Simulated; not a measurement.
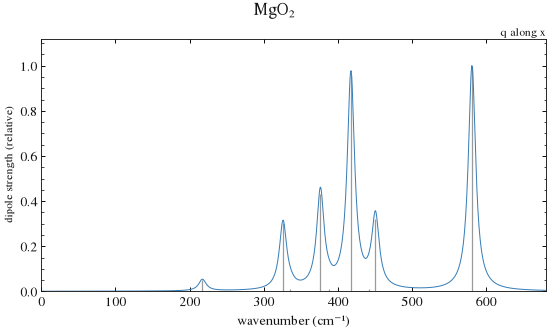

Plotted: polar optical modes, transverse and longitudinal, approaching the zone centre along x for MgO₂, space group Pa-3 (No. 205). Lines are broadened by Lorentzians of 12 cm⁻¹ full width; the spectrum is scaled to its strongest line.

Starting cell:
```yaml
crystal:
  lattice:
    - [4.84083, 0.00000, 0.00000]
    - [0.00000, 4.84083, 0.00000]
    - [0.00000, 0.00000, 4.84083]
  atoms:
    - { symbol: Mg, position: [0.00000, 0.50000, 0.50000] }
    - { symbol: Mg, position: [0.50000, 0.50000, 0.00000] }
    - { symbol: Mg, position: [0.50000, 0.00000, 0.50000] }
    - { symbol: Mg, position: [0.00000, 0.00000, 0.00000] }
    - { symbol: O, position: [0.41163, 0.08837, 0.91163] }
    - { symbol: O, position: [0.08837, 0.91163, 0.41163] }
    - { symbol: O, position: [0.91163, 0.41163, 0.08837] }
    - { symbol: O, position: [0.58837, 0.58837, 0.58837] }
    - { symbol: O, position: [0.41163, 0.41163, 0.41163] }
    - { symbol: O, position: [0.08837, 0.58837, 0.91163] }
    - { symbol: O, position: [0.91163, 0.08837, 0.58837] }
    - { symbol: O, position: [0.58837, 0.91163, 0.08837] }
```

Calculation: optical phonons of an insulator on the approach to the zone centre along x, y and z with the field of polar modes, imaginary frequencies are negative; plane waves with PAW datasets. Level: PBEsol, no spin polarisation.

- wave cutoff: 420 eV
- k mesh: 6×6×6
- occupations: fixed
- pressure: 0 GPa

Q: Which of the stronger lines are transverse and which longitudinal?

A: The transverse (TO, twofold) lines lie at 217.2, 326.2, 376.6, 417.8 and 450.9 and the longitudinal (LO) ones at 581.2 cm⁻¹, the same along x, y and z by the cubic symmetry.

Run time: a run of the PBEsol phonon calculation behind this needed 2.1 min of wall time on 4 threads of Arm Neoverse V1, with a peak memory of 2.7 GiB. Command: `dft run input.yaml --threads 4 --pin off --max-ram 12288MiB --backend cpu --events-out ev --progress --plain --runs-dir out`. The host was shared, so the time is rough. The program was a development build.
